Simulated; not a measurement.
Structure data:

```cif
data_structure
_symmetry_space_group_name_H-M 'P m -3 m'
_symmetry_Int_Tables_number 221
_cell_length_a 3.2950
_cell_length_b 3.2950
_cell_length_c 3.2950
_cell_angle_alpha 90.000
_cell_angle_beta 90.000
_cell_angle_gamma 90.000
_cell_volume 35.77
loop_
_atom_site_label
_atom_site_type_symbol
_atom_site_symmetry_multiplicity
_atom_site_Wyckoff_symbol
_atom_site_fract_x
_atom_site_fract_y
_atom_site_fract_z
_atom_site_occupancy
Zr1 Zr 1 b 0.50000 0.50000 0.50000 1
Rh1 Rh 1 a 0.00000 0.00000 0.00000 1
```

### Before looking at a picture, describe the arrangement of atoms.

Its composition is ZrRh. The symmetry is that of Pm-3m (No. 221), on a primitive cubic lattice. The structure is of the kind named caesium chloride (CsCl, B2) type. The cell has 2 atoms, namely 1 Zr, 1 Rh. The Zr atoms are each bonded to eight Rh in a cubic arrangement at 2.85 Å. About every Rh there are eight Zr in a cubic arrangement at 2.85 Å. Some metal-metal contacts may not be counted. The bonds build a three-dimensional framework.

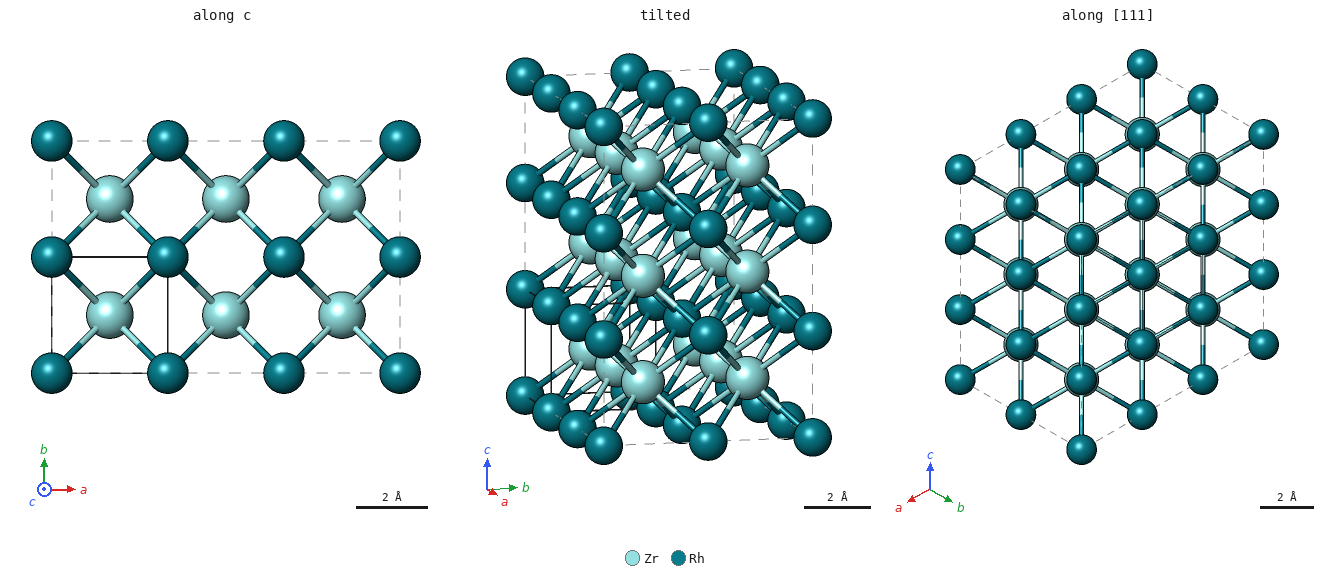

The image is a ball-and-stick drawing of a crystal, viewed along the c axis, slightly off an axis and along [111]. The picture spans 3×2×3 cells, one conventional unit cell being drawn with solid lines.

The structure comes from a structure as deposited in the Crystallography Open Database. Earlier steps of the study may have refined or changed the cell and positions. It went into a calculation with the program.

At this level of theory the cell isn't at rest (stretched, at -10 GPa), so its distances can differ from those at equilibrium, the more so the softer the solid.

Run time: the LDA single point behind this (2 atoms in its input) took 1.6 s (wall time) on one thread (processor not recorded). The program was a development build.
